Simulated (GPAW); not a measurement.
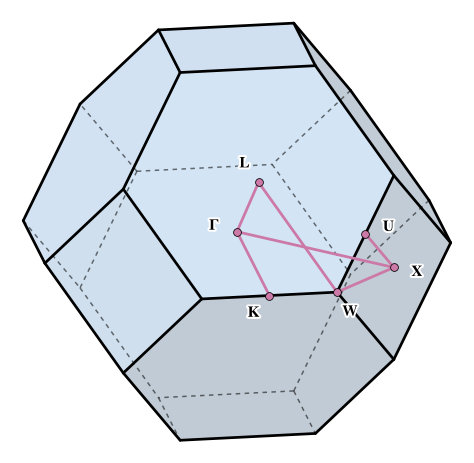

The figure shows the first Brillouin zone with its special points and a band path. Crystal: ZrH2, a cell listed in the Materials Project, as set up for an electronic-structure calculation. All values are computed from the atomic coordinates in the standard setting (tolerance 0.002 Å).

Labels and path follow the convention of Hinuma et al. (2017), as computed by seekpath.

Q: Which Bravais lattice has this zone?

A: A face-centred cubic lattice (cF; extended symbol cF2). The zone is a truncated octahedron in its combinatorial type: 14 faces (6 with 4 edges, 8 with 6 edges), 36 edges, 24 vertices.

Q: In which order does the conventional band path visit the special points?

A: Γ–X–U | K–Γ–L–W–X

Timing: the PBE single point behind this (3 atoms in its input) took 12 s on one thread of Arm Neoverse V1. The host was shared, so the time is rough.
